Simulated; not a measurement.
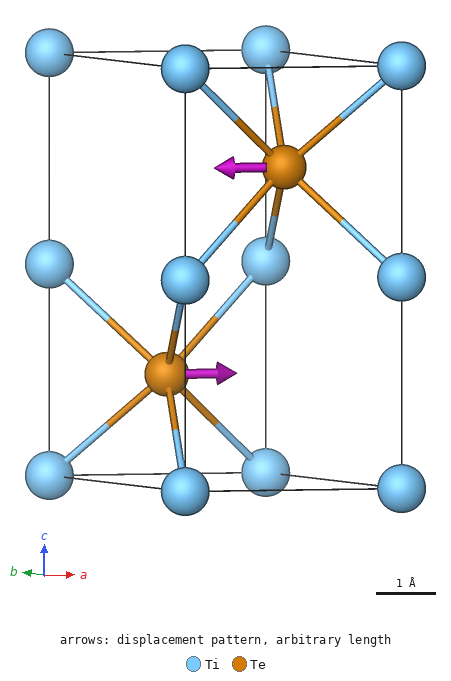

The lowest optical mode of crystalline TiTe, space group P6₃/mmc (No. 194), at the zone centre. The purple arrows are the displacements of the atoms (eigenvector over the root of the mass), of arbitrary overall length and sign. Style: ball-and-stick. Shown: the cell of the calculation, from a free direction.

All numbers below come from DFT PBE, scalar-relativistic, plane waves, PAW. Set-up: plane-wave cutoff 420 eV; k-point mesh 12 × 12 × 6; occupations fermi dirac; smearing width 0.15 eV; no spin polarisation.

The frequencies depend somewhat on the k-mesh and the smearing.

Is this crystal at a minimum with respect to the drawn distortion?

Yes: this softest mode has a real frequency, and so have all others here. That speaks for this wave vector alone: the rest of the zone isn't judged here. This is the E₂g mode (doubly degenerate; one member of the set is drawn) at 123 cm⁻¹, the lowest optical level, Raman-active by symmetry. The Ti atoms stay at rest; atoms of one kind move against one another, with no net shift of their sublattice.

Cost: the PBE phonon run behind this needed 10 min on one thread of Intel Xeon at 2.7 GHz, with a peak memory of 1.8 GiB. Launch command: `dft run input.yaml --threads 1 --pin off --max-ram 2560MiB --backend cpu --events-out ev --progress --plain --runs-dir out`. The host was shared, so the time is rough. The program was a development build.
